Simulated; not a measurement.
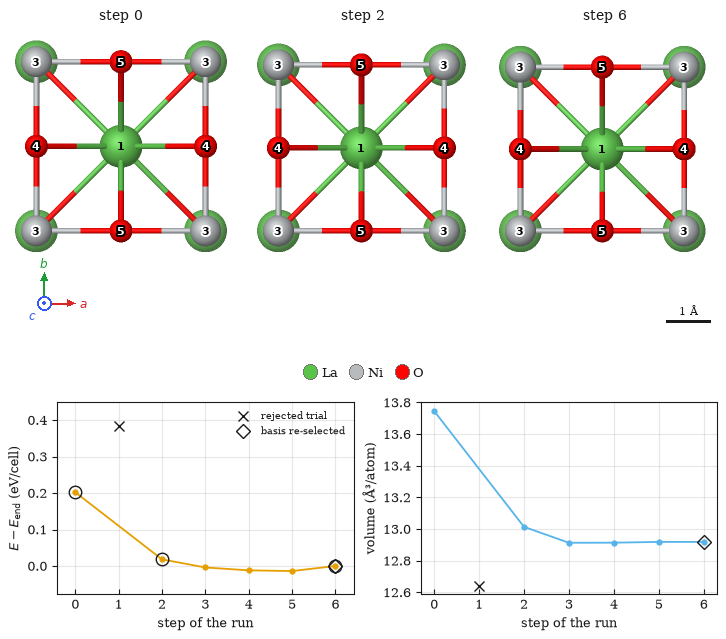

Frames of a relaxation of a crystal of La2NiO4 (set up in I4/mmm) (coarse preliminary run), marked on the history of the run. Style: ball-and-stick. Shown: the conventional cell (2 times the calculation's cell), along the c axis. Lengths and directions refer to the drawn axes.

All numbers below come from DFT PBEsol, scalar-relativistic, plane waves, PAW.

Input
```yaml
crystal:
  lattice:
    - [-1.94443832, 1.94443832, 6.3625674]
    - [1.94443832, -1.94443832, 6.3625674]
    - [1.94443832, 1.94443832, -6.3625674]
  atoms:
    - { symbol: La, position: [0.3625, 0.3625, 0.0] }
    - { symbol: La, position: [0.6375, 0.6375, 0.0] }
    - { symbol: Ni, position: [0.0, 0.0, 0.0], spin: 1.09 }
    - { symbol: O, position: [0.5, 0.0, 0.5] }
    - { symbol: O, position: [0.0, 0.5, 0.5] }
    - { symbol: O, position: [0.1797, 0.1797, 0.0] }
    - { symbol: O, position: [0.8203, 0.8203, 0.0] }
basis:
  ecutwfc: 420
kpoints:
  mp_grid: { grid: [8, 8, 8] }
hamiltonian:
  xc: pbesol
scf:
  occupations: { method: gaussian, width: 0.1 }
output:
  forces: true
  stress: true
  eigenvalues: true
  populations: true
magnetization:
  spin_polarized: true
relax:
  adjacent_minimum: "off"
  f_tol: 0.05
  max_steps: 80
  cell: { stress_tol: 0.5 }
```

Command:
```bash
dft run input.yaml --threads 8 --pin off --max-ram 14336MiB --backend cpu --events-out ev --progress --plain --runs-dir out
```

Q: What happens along the run?

A: The largest moves relative to the cell, 0.009 Å, are those of La1 and La2. La1 goes along +c. Largest moves by element: La 0.009 Å, O 0.002 Å. Ni stays in place. The volume changes by −6.0 %, with a = b 3.889 → 3.765 Å (−3.2 %), c 12.725 → 12.762 Å (+0.3 %). Near-neighbour distances that change, for instance: La1–O7 2.802 → 2.718 Å, La1–Ni3 3.259 → 3.184 Å, Ni3–O4 1.944 → 1.882 Å, La1–O4 2.616 → 2.567 Å. The space group stays I4/mmm (No. 139). Over 4 accepted moves (6 points after the start) the energy falls by 0.202 eV per cell of the calculation. Largest force component: 0.37 eV/Å at the start, 0.011 eV/Å at the end. Pressure: −9.03 GPa at the start and −0.24 GPa at the end. The line search rejected the trial step at point 1 of the run, counted from 0. The SCF was repeated once at an unchanged geometry on a basis and grid sized afresh for the cell, which shifted the energy by 13.8 meV per cell of the calculation at most. Cost: 47 s on 8 threads of Arm Neoverse V2 (shared host), peak memory 0.81 GiB. Energy changes below include the shifts from bases selected anew. From step 0 to 2: O atoms move most (0.02 Å), volume −5.3 %, energy −0.184 eV per cell of the calculation. From step 2 to 6: O atoms move most (0.03 Å), volume −0.7 %, energy −18.2 meV per cell of the calculation.

| step | E − E(0), meV/atom | largest force component, eV/Å | pressure, GPa | volume, Å³/atom | note |
| --- | --- | --- | --- | --- | --- |
| 0 | 0.00 | 0.3681 | -9.03 | 13.746 |  |
| 1 | 26.11 | 2.7467 | 6.35 | 12.643 | rejected |
| 2 | -26.30 | 0.4144 | -1.07 | 13.014 |  |
| 3 | -29.47 | 0.1039 | 0.40 | 12.914 |  |
| 4 | -30.60 | 0.0538 | 0.19 | 12.914 |  |
| 5 | -30.87 | 0.0108 | 0.04 | 12.919 |  |
| 6 | -28.90 | 0.0107 | -0.24 | 12.919 | same geometry, new basis |
